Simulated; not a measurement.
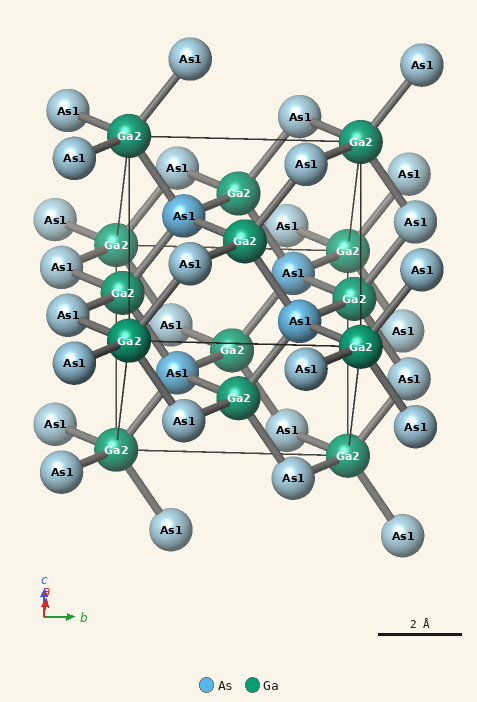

Fig. 1: The structure of run A (ball-and-stick view of the cell 4 times as large as that of the calculation, set on its symmetry axes, seen at an oblique angle; neighbours outside the cell are drawn fainter; atoms are numbered from 1 in the order of the input). Near neighbours in the crystal (not all of them lie inside the picture): As has 4 Ga at 2.45 Å; Ga has 4 As at 2.45 Å.

## Two runs on GaAs

System: GaAs (F-43m, 2 atoms in the cell).
Method of run A: Kohn-Sham DFT of a periodic cell, PBE, all-electron LAPW, scalar-relativistic, no spin polarisation.

The structure derives from an entry of the Crystallography Open Database. Text and figures count atoms from 1; the logs count them from 0 in places.

## Input file, run A
```yaml
crystal:
  lattice:
    - [0.0, 2.82685, 2.82685]
    - [2.82685, 0.0, 2.82685]
    - [2.82685, 2.82685, 0.0]
  atoms:
    - { symbol: As, position: [0.75, 0.75, 0.75] }
    - { symbol: Ga, position: [0.0, 0.0, 0.0] }
kpoints:
  mp_grid: { grid: [8, 8, 8] }
scf:
  occupations: { method: fermi_dirac, width: 0.05 }
hamiltonian:
  xc: pbe
  pseudopotentials: { kind: all_electron, lapw: { basis_error: 0.001 } }
output:
  forces: true
  stress: true
relax:
  f_tol: 0.01
  max_steps: 60
  cell: {}
```

Command:
```bash
dft run input.yaml --threads 1 --pin off --max-ram 3072MiB --backend cpu --events-out ev --progress --plain --runs-dir out
```

Hardware: 1 thread of Arm Neoverse V2, 24 GiB of memory available, shared host.

## Output, shortened to warnings, some set-up lines, iterations and results (run A)
```
Basis set: ecut = 340.99714842039293 eV, 645 PW (Γ), exchange–correlation at level 2
Symmetry: 24 space group operations
k-points: 29 of 512 (time reversal used)
Initial density: superposition of atomic densities (chi_scale 0.1, normalization cell, long waves kept (reshape's long-wave potential 0.00 eV rms))
[...]
SCF iter   1: F=—  HF=-114424.608785 eV  |F-HF|=—  |Δ(HF+E_count)|=         —  Δρ=3.11e-2  dr2=5.89e-1  ethr=1.33e-3  ⟨swp⟩=2.0  Hψ=4833  notcnv=0
SCF iter   2: F=—  HF=-114424.467372 eV  |F-HF|=—  |Δ(HF+E_count)|=   1.41e-1  Δρ=1.24e-2  dr2=6.45e-2  ethr=1.33e-3  ⟨swp⟩=2.3  Hψ=2313  notcnv=0
SCF iter   3: F=—  HF=-114424.454868 eV  |F-HF|=—  |Δ(HF+E_count)|=   1.25e-2  Δρ=5.55e-3  dr2=1.27e-2  ethr=1.47e-4  ⟨swp⟩=2.0  Hψ=2299  notcnv=0
SCF iter   4: F=—  HF=-114424.450736 eV  |F-HF|=—  |Δ(HF+E_count)|=         —  Δρ=1.15e-3  dr2=4.89e-4  ethr=1.11e-6  ⟨swp⟩=2.0  Hψ=3794  notcnv=0
SCF iter   5: F=—  HF=-114424.450711 eV  |F-HF|=—  |Δ(HF+E_count)|=   2.44e-5  Δρ=2.32e-4  dr2=1.47e-5  ethr=1.11e-6  ⟨swp⟩=2.9  Hψ=2198  notcnv=0
[... 20 lines ...]
relax step   4: F+E_penalty+E_count = -114424.47247641 eV  Δ(F+E_penalty+E_count) = -8.739e-6 eV  max|allowed force component| = 1.561e-17 eV/Å  Δτ_max = 0.0000 Å  P = +0.002 …
SCF iter   1: F=—  HF=-114424.472476 eV  |F-HF|=—  |Δ(HF+E_count)|=         —  Δρ=7.07e-6  dr2=4.04e-8  ethr=9.18e-11  ⟨swp⟩=3.0  Hψ=3596  notcnv=0
SCF iter   2: F=-114424.472476 eV  HF=-114424.472476 eV  |F-HF|=1.53e-8  |Δ(HF+E_count)|=   3.80e-8  Δρ=3.89e-6  dr2=1.10e-8  ethr=9.18e-11  ⟨swp⟩=2.9  Hψ=2226  notcnv=0
SCF 5 converged in 2 iterations: F = -114424.472476 eV  dr2 = 1.10e-8
relax step   5: F+E_penalty+E_count = -114424.47247570 eV  Δ(F+E_penalty+E_count) = +7.098e-7 eV  max|allowed force component| = 1.214e-17 eV/Å  Δτ_max = 0.0000 Å  P = +0.002 …
basis re-selected at this cell: Δ(F+E_penalty+E_count) = +7.098e-7 eV, ΔP = -0.000 GPa vs the last step (what re-selecting the basis moved, after the strain that the cell walked since its last selection, with what the two solves' SCF thresholds leave and, on support functions, any second-order …
SCF converged after 2 iterations
Free energy (F): -114424.472476 eV
Harris-Foulkes:  -114424.472476 eV  (|F-HF|=1.53e-8)
Internal energy: -114424.472148 eV  (E = F + TS)
E sigma→0 (E₀):  -114424.472312 eV
Entropy (-TS):   -0.000327 eV (-0.164 meV/atom)
Fermi energy:    8.776422 eV
--- Per-component energies (eV) ---
  E_band       = -2148.131446
  E_kinetic    = 116837.098464
  E_xc         = -4341.815729
  E_electrostatic = -226919.754883  (all electrons and nuclei)
  E_smearing   = -0.000327  (= −TS)
  E_closure    = 0.000000  (closes the sum)
  E_atoms      = -114416.203472  (free atoms, spherical and without spin; not in F)
  Σ components = -114424.472476   (vs F -114424.472476, Δ=0.00e0)
  Basis errors (estimates in eV, not in F): energy 4.1e-4 per atom: plane waves 3.7e-4 (2.2e-4 summed), levels above the bands 4.4e-64, relativity 7.1e-9, radial functions 4.1e-5, core shells 6.1e-11; eigenvalues (radial functions only) 3.8e-7; not estimated: angular momenta, meshes, grids; target …
--- Forces (eV/Å), atoms counted from 1 ---
  atom   1  As    -0.00000000     0.00000000     0.00000000
  atom   2  Ga    -0.00000000    -0.00000000    -0.00000000
  max |Σ_I F_I| component: 1.04e-17 eV/Å
--- Stress (GPa, compression-positive) ---
        0.001789      -0.000000      -0.000000
       -0.000000       0.001789       0.000000
       -0.000000       0.000000       0.001789
  P = ⅓ Tr σ = 0.0018 GPa (0.018 kbar)
--- Relaxed structure (4 steps of the walk, 4 accepted, 1 SCFs on fresh bases) ---
  F+E_penalty+E_count = -114424.47247570 eV   max|allowed force component| = 1.214e-17 eV/Å   (the final SCF, on the basis selected at the relaxed cell)
  cell:  # Å, volume = 47.4144 Å³
    - [-1.1209818472370297e-33, 2.8727211813942013, 2.8727211813942013]
    - [2.8727211813942013, 3.745098444178258e-33, 2.8727211813942013]
    - [2.8727211813942013, 2.8727211813942013, 6.496599341941876e-33]
  atoms:
    - { symbol: As, position: [0.7500000000000001, 0.7500000000000001, 0.7500000000000001] }
[...]
```

Run B used a changed input.

## The two runs side by side

| quantity | run A | run B |
| --- | --- | --- |
| outcome | converged | converged |
| free energy per atom (eV) | −57212.2362 | −57212.5509 |
| pressure (GPa) | 0.00 | 0.00 |
| volume per atom (Å³) | 23.71 | 22.85 |
| largest force (eV/Å) | 0.000 | 0.000 |
| SCF iterations | 20 | 16 |
| irreducible k-points | 29 | 29 |
| wall time (shared host) | 38 s | 32 s |

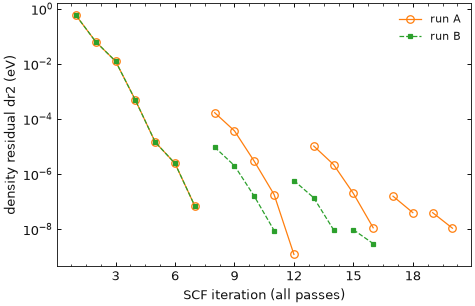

Fig. 2: Convergence of the two runs: density residual dr2 against the SCF iteration. A break in a curve parts two SCF passes. Run A takes 20 iterations in all, and run B takes 16.

What was changed in the input?

The change (lines with − go, lines with + come):
```diff
+  dispersion: d3bj
-  f_tol: 0.01
+  f_tol: 0.02
```

The total energies belong to different models, so their difference says nothing on which is more stable or more accurate. The volume per atom goes from 23.71 to 22.85 Å³. The SCF takes 16 iterations over all geometry steps against 20.

## Output, shortened to warnings, some set-up lines, iterations and results (run B)
```
Basis set: ecut = 340.99714842039293 eV, 645 PW (Γ), exchange–correlation at level 2
Symmetry: 24 space group operations
k-points: 29 of 512 (time reversal used)
Initial density: superposition of atomic densities (chi_scale 0.1, normalization cell, long waves kept (reshape's long-wave potential 0.00 eV rms))
[...]
SCF iter   1: F=—  HF=-114425.258646 eV  |F-HF|=—  |Δ(HF+E_count)|=         —  Δρ=3.11e-2  dr2=5.89e-1  ethr=1.33e-3  ⟨swp⟩=2.0  Hψ=4833  notcnv=0
SCF iter   2: F=—  HF=-114425.117233 eV  |F-HF|=—  |Δ(HF+E_count)|=   1.41e-1  Δρ=1.24e-2  dr2=6.45e-2  ethr=1.33e-3  ⟨swp⟩=2.3  Hψ=2313  notcnv=0
SCF iter   3: F=—  HF=-114425.104729 eV  |F-HF|=—  |Δ(HF+E_count)|=   1.25e-2  Δρ=5.55e-3  dr2=1.27e-2  ethr=1.47e-4  ⟨swp⟩=2.0  Hψ=2299  notcnv=0
SCF iter   4: F=—  HF=-114425.100597 eV  |F-HF|=—  |Δ(HF+E_count)|=         —  Δρ=1.15e-3  dr2=4.89e-4  ethr=1.11e-6  ⟨swp⟩=2.0  Hψ=3794  notcnv=0
SCF iter   5: F=—  HF=-114425.100572 eV  |F-HF|=—  |Δ(HF+E_count)|=   2.44e-5  Δρ=2.32e-4  dr2=1.47e-5  ethr=1.11e-6  ⟨swp⟩=2.9  Hψ=2198  notcnv=0
[... 14 lines ...]
relax step   3: F+E_penalty+E_count = -114425.10187237 eV  Δ(F+E_penalty+E_count) = -4.306e-5 eV  max|allowed force component| = 2.197e-17 eV/Å  Δτ_max = 0.0000 Å  P = +0.004 …
SCF iter   1: F=—  HF=-114425.101872 eV  |F-HF|=—  |Δ(HF+E_count)|=         —  Δρ=3.78e-6  dr2=9.66e-9  ethr=2.20e-11  ⟨swp⟩=4.2  Hψ=3684  notcnv=0
SCF iter   2: F=-114425.101872 eV  HF=-114425.101872 eV  |F-HF|=1.96e-8  |Δ(HF+E_count)|=   1.44e-8  Δρ=1.99e-6  dr2=3.04e-9  ethr=2.20e-11  ⟨swp⟩=3.0  Hψ=2417  notcnv=0
SCF 4 converged in 2 iterations: F = -114425.101872 eV  dr2 = 3.04e-9
relax step   4: F+E_penalty+E_count = -114425.10187225 eV  Δ(F+E_penalty+E_count) = +1.217e-7 eV  max|allowed force component| = 2.255e-17 eV/Å  Δτ_max = 0.0000 Å  P = +0.003 …
basis re-selected at this cell: Δ(F+E_penalty+E_count) = +1.217e-7 eV, ΔP = -0.000 GPa vs the last step (what re-selecting the basis moved, after the strain that the cell walked since its last selection, with what the two solves' SCF thresholds leave and, on support functions, any second-order …
SCF converged after 2 iterations
Free energy (F): -114425.101872 eV
Harris-Foulkes:  -114425.101872 eV  (|F-HF|=1.96e-8)
Internal energy: -114425.101823 eV  (E = F + TS)
E sigma→0 (E₀):  -114425.101848 eV
Entropy (-TS):   -0.000049 eV (-0.024 meV/atom)
Fermi energy:    9.433815 eV
--- Per-component energies (eV) ---
  E_band       = -2127.397613
  E_kinetic    = 116839.094906
  E_xc         = -4342.337927
  E_electrostatic = -226921.216860  (all electrons and nuclei)
  E_disp       = -0.641943  (pairwise vdW)
  E_smearing   = -0.000049  (= −TS)
  E_closure    = 0.000000  (closes the sum)
  E_atoms      = -114416.203472  (free atoms, spherical and without spin; not in F)
  Σ components = -114425.101872   (vs F -114425.101872, Δ=0.00e0)
  Basis errors (estimates in eV, not in F): energy 4.3e-4 per atom: plane waves 3.9e-4 (2.3e-4 summed), levels above the bands 5.1e-64, relativity 8.5e-9, radial functions 4.2e-5, core shells 6.5e-11; eigenvalues (radial functions only) 4.1e-7; not estimated: angular momenta, meshes, grids; target …
--- Forces (eV/Å), atoms counted from 1 ---
  atom   1  As    -0.00000000     0.00000000     0.00000000
  atom   2  Ga    -0.00000000    -0.00000000    -0.00000000
  max |Σ_I F_I| component: 1.04e-17 eV/Å
--- Stress (GPa, compression-positive) ---
        0.003276       0.000000       0.000000
        0.000000       0.003276       0.000000
        0.000000       0.000000       0.003276
  P = ⅓ Tr σ = 0.0033 GPa (0.033 kbar)
--- Relaxed structure (3 steps of the walk, 3 accepted, 1 SCFs on fresh bases) ---
  F+E_penalty+E_count = -114425.10187225 eV   max|allowed force component| = 2.255e-17 eV/Å   (the final SCF, on the basis selected at the relaxed cell)
  cell:  # Å, volume = 45.6964 Å³
    - [4.0762976263164716e-34, 2.8375964379126852, 2.8375964379126852]
    - [2.8375964379126852, 2.0891025334871916e-33, 2.8375964379126852]
    - [2.8375964379126852, 2.8375964379126852, 1.9871950928292798e-33]
  atoms:
    - { symbol: As, position: [0.75, 0.75, 0.75] }
[...]
```
